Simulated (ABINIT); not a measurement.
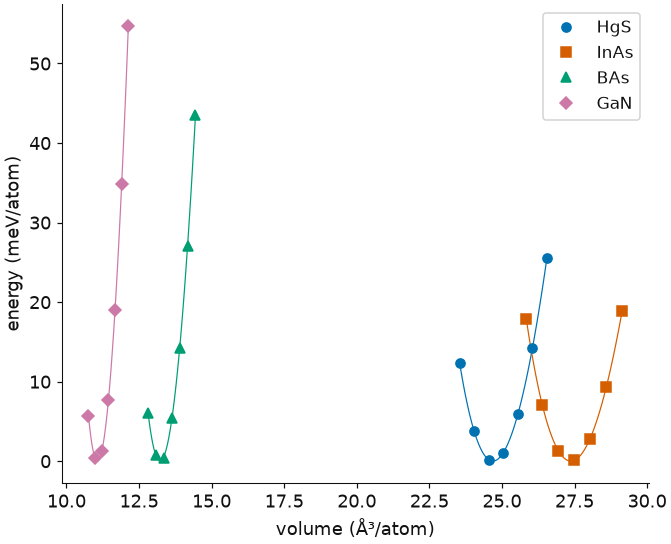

The figure shows the energy against volume, with one curve for each compound, for BAs, GaN, HgS and InAs (all in space group F-43m (No. 216)).

Method: plane-wave DFT, no spin polarisation; energies at scaled volumes of the given cell, shape and fractions fixed, counted from the fit's minimum, third-order Birch-Murnaghan fit (ABINIT 10.8.3). Level: LDA.

occupations Fermi–Dirac; smearing width 0.05 eV; potentials JTH PAW LDA v2.0.

Settings that differ: HgS: wave cutoff 408 eV, k mesh 8×8×8; InAs: wave cutoff 463 eV, k mesh 8×8×8; BAs: wave cutoff 272 eV, k mesh 10×10×10; GaN: wave cutoff 680 eV, k mesh 10×10×10.

Give the values behind the plot as a table.

HgS:
| volume (Å³/atom) | energy (meV/atom) |
| --- | --- |
| 23.54 | 12.30 |
| 24.05 | 3.73 |
| 24.55 | 0.18 |
| 25.05 | 1.05 |
| 25.55 | 5.92 |
| 26.05 | 14.20 |
| 26.55 | 25.58 |

InAs:
| volume (Å³/atom) | energy (meV/atom) |
| --- | --- |
| 25.84 | 17.81 |
| 26.39 | 7.10 |
| 26.94 | 1.32 |
| 27.49 | 0.09 |
| 28.04 | 2.84 |
| 28.59 | 9.27 |
| 29.14 | 18.83 |

BAs:
| volume (Å³/atom) | energy (meV/atom) |
| --- | --- |
| 12.81 | 6.11 |
| 13.08 | 0.72 |
| 13.35 | 0.42 |
| 13.63 | 5.41 |
| 13.90 | 14.20 |
| 14.17 | 27.02 |
| 14.44 | 43.58 |

GaN:
| volume (Å³/atom) | energy (meV/atom) |
| --- | --- |
| 10.76 | 5.73 |
| 10.99 | 0.38 |
| 11.21 | 1.23 |
| 11.44 | 7.65 |
| 11.67 | 19.06 |
| 11.90 | 34.89 |
| 12.13 | 54.69 |

Limits of the calculation: pressures at fixed basis lie under the slope of the energies; spin-orbit coupling left out, heavy elements (HgS); the cutoff is too low for a sound stress, which is left out.

Time and hardware: 4 timed runs behind this (LDA equation of state; inputs of 2 atoms) needed 25 s to 1.7 min of wall time each, on one thread of Arm Neoverse V1 or Arm Neoverse V2. Launch command: `abinit run.abi > log 2>&1`. The hosts were shared, so the times are rough.
